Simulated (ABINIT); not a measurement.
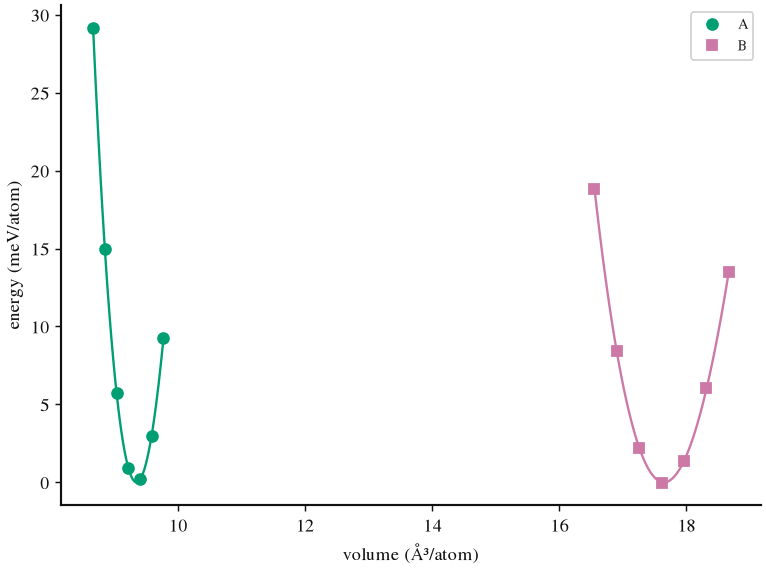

The figure compares two calculations of the energy against volume, each curve from its own zero. The first is for MgO, space group Fm-3m (No. 225).

The cell holds 2 atoms.

How it was computed, with ABINIT 10.8.3: plane-wave DFT, no spin polarisation; energies at scaled volumes of the given cell, shape and fractions fixed, counted from the fit's minimum, third-order Birch-Murnaghan fit. Level: r2SCAN.

```json
{"setting": "k mesh", "value": "11×11×11"}
{"setting": "occupations", "value": "Fermi–Dirac"}
{"setting": "smearing width", "value": "0.05 eV"}
{"setting": "potentials", "value": "JTH PAW PBE v2.0"}
{"setting": "wave cutoff", "value": "761.9 eV"}
{"setting": "program settings", "value": "ecut fine grid 1360.57 eV"}
```

In the second, O is replaced by S on all its sites, which gives MgS in the same structure. The second calculation uses wave cutoff 653.0733 eV and k mesh 9×9×9.

> Which of A and B is the second calculation, and what did the change do?

B. The equilibrium volume rises from 9.35 to 17.64 Å³/atom (+89 %) and the bulk modulus falls from 166 to 80 GPa (−52 %).

For both, limits of the calculation: pressures at fixed basis lie under the slope of the energies.

V0 and the bulk modulus come from third-order Birch–Murnaghan fits.

Timing: of two timed runs behind this (r2SCAN equation of state; inputs of 2 atoms), the shorter needed 5.6 min of wall time and the longer 5.7 min, on one thread of AMD EPYC 7R43 (Zen 3) or Arm Neoverse V2. Launch command: `abinit run.abi > log 2>&1`. The hosts were shared with other jobs.
